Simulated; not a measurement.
System: BN, space group F-43m (No. 216).

The given structure:
```xyz
2
Lattice="0.0000 1.8048 1.8048 1.8048 0.0000 1.8048 1.8048 1.8048 0.0000" Properties=species:S:1:pos:R:3 pbc="T T T"
B     0.0000    0.0000    0.0000
N     2.7072    2.7072    2.7072
```

Calculation: biaxial strain in the xy plane and strain along z of a crystal, fractional coordinates fixed, by plane-wave density functional theory with PAW datasets, free energies less that of the undisturbed cell. Level: r2SCAN, no spin polarisation.

| setting | value |
| --- | --- |
| wave cutoff | 500 eV |
| k mesh | 12×12×12 |
| occupations | Gaussian |
| smearing width | 0.05 eV |
| k shift | (0, 0, 0) (mesh steps) |
| start | relaxed |

Predict the map of the energy change over strain zz and strain xx = yy. The grid: strain zz −0.08, −0.04, 0, 0.04, 0.08 ; strain xx = yy −0.08, −0.04, 0, 0.04, 0.08.

At the origin the energy is lower than all eight neighbouring grid points, so a minimum lies at or close to the given structure. The energy change is least, 0 meV/atom, at strain zz of 0 and strain xx = yy of 0, and largest, 515 meV/atom, at strain zz of −0.08 and strain xx = yy of −0.08. Near the origin the softest direction lies along strain zz, turned by about 15° so that strain xx = yy takes the opposite sign; the curvature across the valley is 2.9 times that along it.

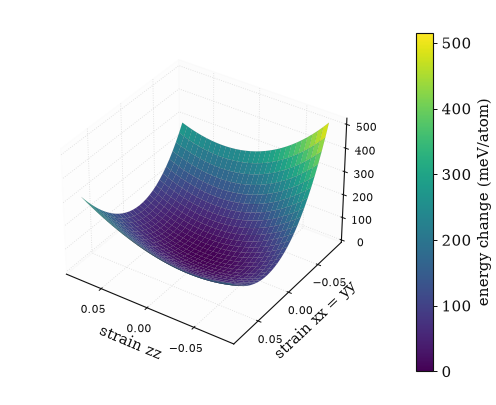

Timing: 25 of the runs behind this (r2SCAN single point; inputs of 2 atoms) took 0.91 to 3.9 s of wall time each (median 2.2 s), on 1 to 2 threads of Intel Xeon 6975P-C (Granite Rapids) or virtual AMD Turin (Zen 5). Launch command of the longest: `dft run input.yaml --threads 2 --pin off --max-ram 5120MiB --backend cpu --events-out ev --progress --plain --runs-dir out`. The hosts were shared, and the program was a development build.
